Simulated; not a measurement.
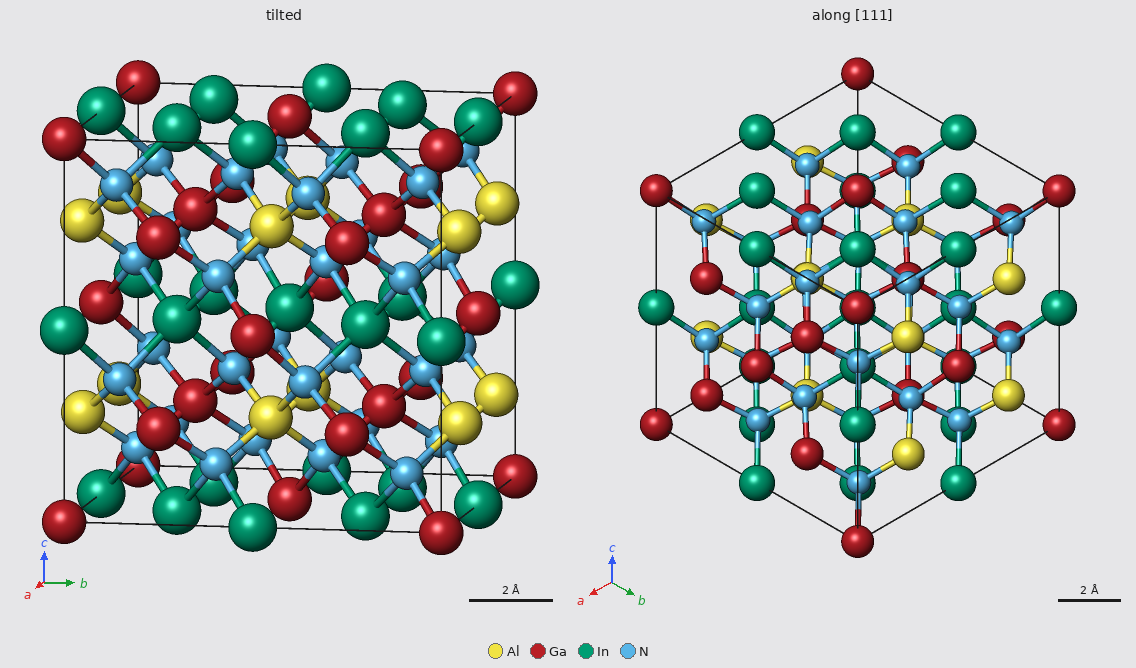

Ball-and-stick representation of a periodic structure, projected slightly off an axis and along [111]. The edges of the conventional unit cell are marked. Cell: a = 9.275 Å, b = 9.286 Å, c = 9.356 Å, α = 90.00°, β = 90.00°, γ = 90.00°.

The solid is Al2In3Ga3N8. The structure has F222 (No. 22) symmetry and a face-centred orthorhombic lattice. The cell comprises 4 formula units: 8 Al, 12 In, 12 Ga, 32 N. Al bonds to four N in a distorted tetrahedral arrangement at about 1.9 Å. Around each Ga lie four N in a distorted tetrahedral arrangement at about 1.9 to 2.0 Å. Each In atom has four N in a distorted tetrahedral arrangement at about 2.1 Å around it. N takes two kinds of site: 16k with two Ga, one Al and one In in a distorted tetrahedral arrangement (about 2.0 Å to Ga, 1.9 Å to Al, 2.1 Å to In); 16k with two In, one Al and one Ga in a distorted tetrahedral arrangement (about 2.1 Å to In, 1.9 Å to Al, 1.9 Å to Ga). The bonds build a three-dimensional framework.

Its origin is a structure listed in the Materials Project, with elements exchanged, so it need not be a known form of the compound. It is drawn as it came out of a relaxation with the program, DFT r2SCAN, scalar-relativistic, plane waves, PAW.

Cost: the r2SCAN cell relaxation behind this (16 atoms in its input) took 8.6 min (wall time) on 2 threads of Arm Neoverse V1, with a peak memory of 1.3 GiB. Launch command: `dft run input.yaml --threads 2 --pin off --max-ram 5120MiB --backend cpu --events-out ev --progress --plain --runs-dir out`. The host was shared, and the program was a development build.
